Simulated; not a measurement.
Scan of the plane-wave cutoff (density cutoff scaled with it).
- system: NbAl₃ (I4/mmm, 4 atoms in the cell)
- method: unnamed code, DFT PBE, scalar-relativistic, plane waves, PAW; 16×16×16 k-mesh, Gaussian smearing of 0.1 eV
ΔE is the free energy less its value at the largest setting, 600 eV.
Dashed lines or grey bands mark the tolerance: 1 meV/atom.
Values: 200 eV, 250 eV, 300 eV, 350 eV, 420 eV, 500 eV and 600 eV.

Q: How do the results converge (to 1 meV/atom)?

A: The free energy is within 1 meV/atom of the largest setting's value from 420 eV on. It is off by 850 meV/atom at 200 eV, 32 meV/atom at 300 eV and 6.5 meV/atom at 350 eV (always above it). The smaller bases give higher energies, which fall towards the limit as the basis grows.

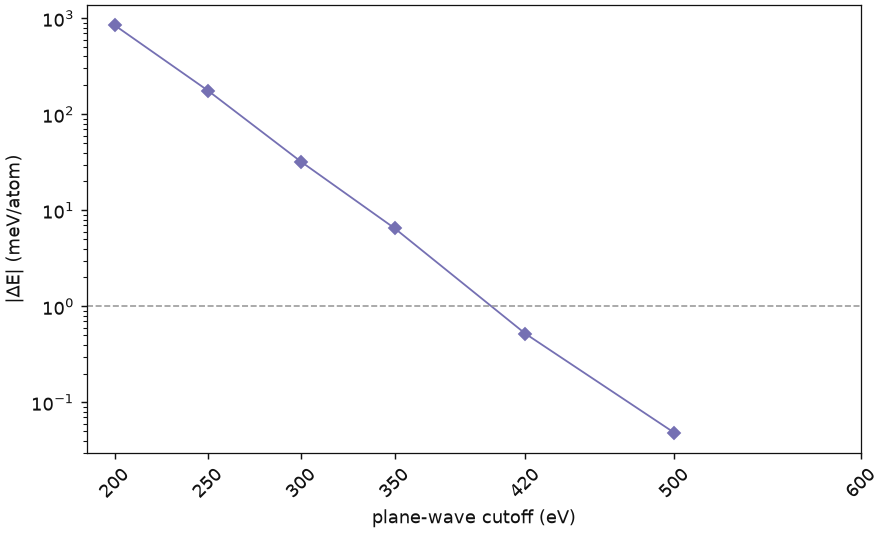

Run times: 7 timed runs behind this (PBE single point; inputs of 4 atoms) took 4.2 to 19 s of wall time each (median 8.2 s), on 2 threads (processor not recorded). The program was a development build.
